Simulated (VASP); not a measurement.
# A series of single points on Ru

System: Ru (P6₃/mmc, 2 atoms in the cell).
Method: Kohn-Sham DFT of a periodic cell, PBE, VASP PAW PBE potentials, recommended, no spin polarisation (VASP 6.6.1).

The 7 runs differ only in the geometry, by an even scaling of the cell at fixed fractional positions. The structure derives from an entry of the Crystallography Open Database.

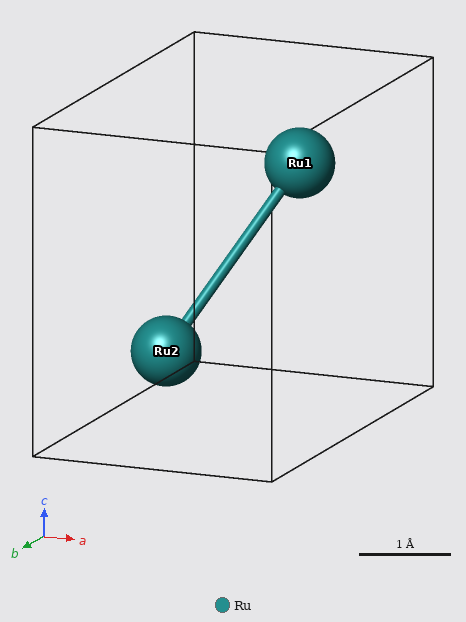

Figure 1. The structure of run 4 (ball-and-stick view of the cell of the calculation, seen at an oblique angle; atoms are numbered from 1 in the order of the input).

### INCAR of run 4
```
SYSTEM = Ru
PREC     = Accurate       ! precision mode
ENCUT    = 520            ! plane-wave cutoff, eV
EDIFF    = 1E-7           ! SCF threshold, eV
ISMEAR   = -1             ! smearing method
SIGMA    = 0.05           ! smearing width, eV
LREAL    = .False.        ! projectors in reciprocal space
LASPH    = .True.         ! aspherical terms in the spheres
NELM     = 80             ! most SCF steps
ALGO     = Normal         ! electronic algorithm
ISIF     = 2              ! what is computed and relaxed
LWAVE    = .False.        ! write WAVECAR
LCHARG   = .False.        ! write CHGCAR
GGA      = PE             ! functional
NBANDS   = 21             ! bands
```

### KPOINTS of run 4
```
Automatic mesh
0
Gamma
  11 11 6
  0 0 0
```

### POSCAR of run 4
```
Ru
1.0
    2.7058000000      0.0000000000      0.0000000000
   -1.3529000000      2.3432915376      0.0000000000
    0.0000000000      0.0000000000      4.2819000000
Ru
2
Direct
    0.6666666667      0.3333333333      0.7500000000
    0.3333333333      0.6666666667      0.2500000000
```

Command:
```bash
cat potpaw_PBE.64/Ru_pv/POTCAR > POTCAR
mpirun -np 1 vasp_std > vasp.out
```

Lattice vectors (Å) and fractional positions of run 4:
```
   2.705800    0.000000    0.000000
  -1.352900    2.343292    0.000000
   0.000000    0.000000    4.281900
Ru  0.666667  0.333333  0.750000
Ru  0.333333  0.666667  0.250000
```

Run 6 has the same physical settings and fractional positions; its lattice vectors (Å) are:
```
   2.741407    0.000000    0.000000
  -1.370703    2.374128    0.000000
   0.000000    0.000000    4.338247
```

### Results, with one run withheld

| run | volume per atom (Å³) | free energy per atom, from the lowest run given (meV) | pressure (GPa) |
| --- | --- | --- | --- |
| 1 | 12.760 | 83.30 | 28.50 |
| 2 | 13.032 | 42.52 | 19.56 |
| 3 | 13.303 | 16.07 | 11.60 |
| 4 | 13.575 | 2.36 | 4.50 |
| 5 | 13.846 | 0.00 | −1.83 |
| 6 | 14.118 | ? | ? |
| 7 | 14.389 | 24.52 | −12.45 |

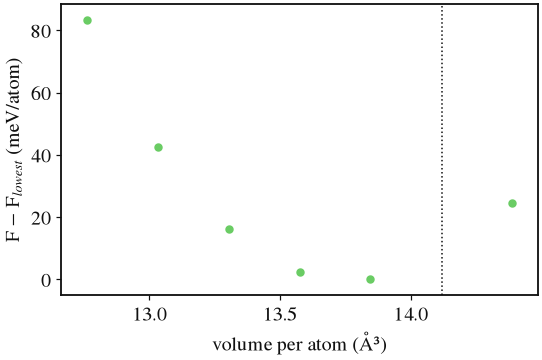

Figure 2. Free energy per atom of the runs given; the dotted line marks run 6.

Estimate the energy of run 6 from the others.

A cubic polynomial in V^(−2/3) (the Birch–Murnaghan form), fitted to the 6 runs given, misses them by at most 0.03 meV per atom. With x = V^(−2/3) − 0.17667 Å⁻², it reads F = 6.3952 + 5242.3 x + 1.0154e+06 x² + 2.305e+06 x³ (meV per atom). At run 6 it gives 7.77 meV per atom, and the run itself gives 7.76. The slope of the fit gives a pressure −dF/dV of −7.35 GPa there, and the run prints −7.45 GPa. The two needn't agree exactly: the fit is approximate, and the printed stress carries an error of its own. The fit has its minimum at 13.770 Å³ per atom, where V d²F/dV² gives 313 GPa. Cell shape and fractional positions are held, so this is the stiffness under even scaling; the relaxed bulk modulus wasn't computed.

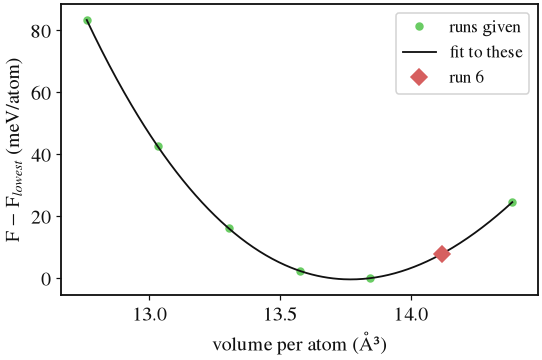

Figure 3. The fit and the withheld run.

### OSZICAR and lines of OUTCAR (run 6)
```
N       E                     dE             d eps       ncg     rms          rms(c)
DAV:   1     0.288333230427E+03    0.28833E+03   -0.17512E+04  2688   0.147E+03
DAV:   2    -0.138408562023E+02   -0.30217E+03   -0.29306E+03  2783   0.444E+02
DAV:   3    -0.197894800014E+02   -0.59486E+01   -0.59054E+01  3153   0.692E+01
DAV:   4    -0.198348554477E+02   -0.45375E-01   -0.45321E-01  3378   0.581E+00
DAV:   5    -0.198355560837E+02   -0.70064E-03   -0.69658E-03  3080   0.621E-01    0.162E+01
DAV:   6    -0.185231880818E+02    0.13124E+01   -0.30298E+00  3063   0.170E+01    0.398E+00
DAV:   7    -0.184561988328E+02    0.66989E-01   -0.41603E-01  3118   0.460E+00    0.933E-01
DAV:   8    -0.184497287290E+02    0.64701E-02   -0.16821E-02  2969   0.103E+00    0.382E-01
DAV:   9    -0.184490065831E+02    0.72215E-03   -0.11762E-03  3081   0.368E-01    0.330E-02
DAV:  10    -0.184490180810E+02   -0.11498E-04   -0.73309E-05  3063   0.867E-02    0.211E-02
DAV:  11    -0.184490140399E+02    0.40411E-05   -0.11182E-05  3013   0.308E-02    0.182E-03
DAV:  12    -0.184490139180E+02    0.12184E-06   -0.83676E-08  2105   0.325E-03    0.625E-04
DAV:  13    -0.184490139328E+02   -0.14727E-07   -0.49743E-09  1829   0.787E-04
   1 F= -.18449014E+02 E0= -.18440121E+02  d E =-.177851E-01
[... from OUTCAR:]
  free energy    TOTEN  =       -18.44901393 eV
  energy without entropy =      -18.43122882  energy(sigma->0) =      -18.44012138
 E-fermi :  12.0740     XC(G=0): -13.8786     alpha+bet :-19.2534
  free  energy   TOTEN  =       -18.4490139328 eV
  energy  without entropy=      -18.4312288217  energy(sigma->0) =      -18.44012138
```

Wall times with 2 atoms in the input: PBE single point, 13 s; PBE equation of state (6 runs), 16 to 21 s each. They ran on one MPI rank of AMD EPYC 9R45 (Zen 5). The times give a sense of scale, and aren't a controlled comparison. The hosts were shared with other jobs.
